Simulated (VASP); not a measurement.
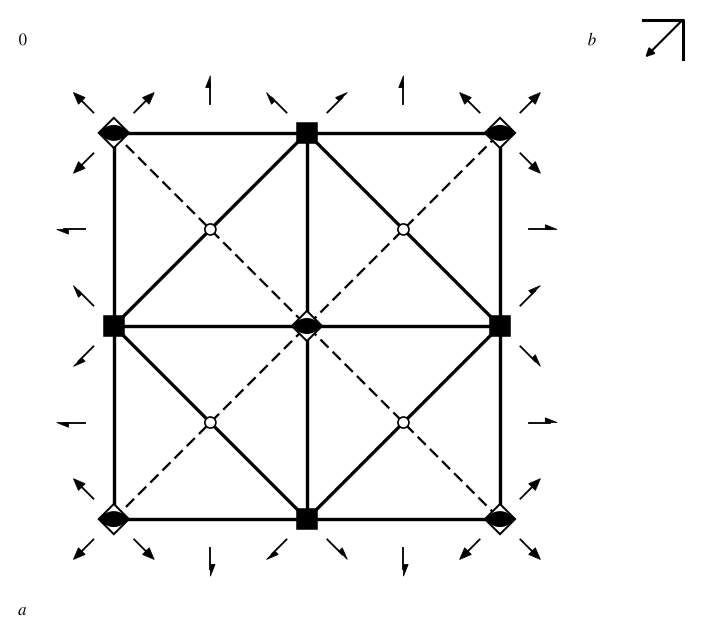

Symmetry elements of a space group, projected down c, computed from the operations of a computed or model structure of composition WO3.

Graphical symbols as in the International Tables (origin upper left, heights as fractions; handed screw axes are marked by their printed symbols).

### Identify the space group.

P4/nmm, No. 129, origin choice 1; primitive tetragonal, point group 4/mmm, 16 general positions a cell.

### List the elements shown.

−4 axes along c at (0, 0; inversion point at height 0), (1/2, 1/2; inversion point at height 0); 4 axes along c at (0, 1/2), (1/2, 0); inversion centres at (1/4, 1/4), (1/4, 3/4), (3/4, 1/4), (3/4, 3/4); in-plane glide planes holding c and [1 1 0] or [−1 1 0]; mirror planes holding c and [1 1 0] or [−1 1 0]; mirror planes normal to a, at x = 0, 1/2; mirror planes normal to b, at y = 0, 1/2; an n glide plane normal to c at height 0; 2 axes along [1 1 0] at height 0; 2 axes along [−1 1 0] at height 0; 2₁ axes along [1 1 0] at height 0; 2₁ axes along [−1 1 0] at height 0; 2₁ axes along a at height 0; 2₁ axes along b at height 0. Heights repeat every half period; positions are (a, b) fractions, modulo 1.

### Write the general positions (in any order).

x, y, z
−y+1/2, x+1/2, z
−x, −y, z
y+1/2, −x+1/2, z
x+1/2, −y+1/2, −z
−y, −x, −z
−x+1/2, y+1/2, −z
y, x, −z
−x+1/2, −y+1/2, −z
y, −x, −z
x+1/2, y+1/2, −z
−y, x, −z
−x, y, z
y+1/2, x+1/2, z
x, −y, z
−y+1/2, −x+1/2, z

Cost: the PBE single point behind this (8 atoms in its input) took 87 s on one MPI rank of Intel Xeon Platinum 8259CL (Skylake/Cascade Lake). Launch command: `mpirun -np 1 vasp_std > vasp.out`. The host was shared with other jobs.
